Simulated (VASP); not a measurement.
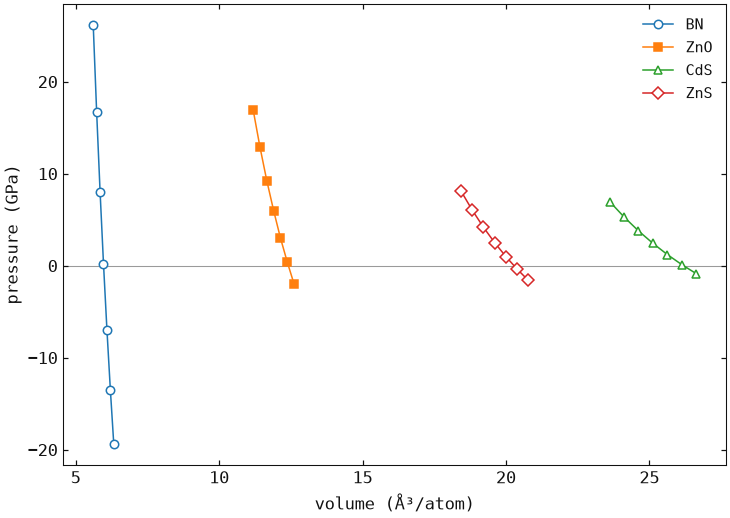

The plot gives the computed pressure against volume, with one curve for each compound, for BN, CdS, ZnO and ZnS (all in space group P6_3mc (No. 186)).

Computed with VASP 6.6.1: plane-wave DFT, no spin polarisation; energies at scaled volumes of the given cell, shape and fractions fixed, counted from the fit's minimum, third-order Birch-Murnaghan fit. Level: PBE.

| setting | value |
| --- | --- |
| occupations | Fermi–Dirac |
| smearing width | 0.05 eV |
| potentials | VASP PAW PBE potentials, recommended |
| wave cutoff | 520 eV |

Settings that differ: BN: k mesh 12×12×6; ZnO: k mesh 9×9×5; CdS: k mesh 7×7×4; ZnS: k mesh 8×8×5.

### Order the curves by fitted equilibrium volume, smallest first.

BN 5.976, ZnO 12.425, ZnS 20.282, CdS 26.191 Å³/atom.

### Order the curves by fitted bulk modulus, smallest first.

CdS 53.1, ZnS 69.0, ZnO 128.6, BN 372.9 GPa.

### For BN: read off the course of the pressure.

It falls from 26.16 GPa at volume 5.6110 Å³/atom to −19.41 GPa at 6.3273 Å³/atom, and changes sign near 5.97 Å³/atom.

Limits of the calculation: the atomic fractions, and in a volume scan the shape, are frozen while scaling, which makes layered, chain and framework solids too stiff.

Wall time of the runs with 4 atoms in the input: PBE single point (4 runs), 16 to 38 s each; PBE equation of state (27 runs), 17 s to 4.7 min each. They ran on one MPI rank of various AMD EPYC and Intel Xeon processors. Launch command: `mpirun -np 1 vasp_std > vasp.out`. Each time covers all that its run computed. The hosts were shared, so the times are rough.
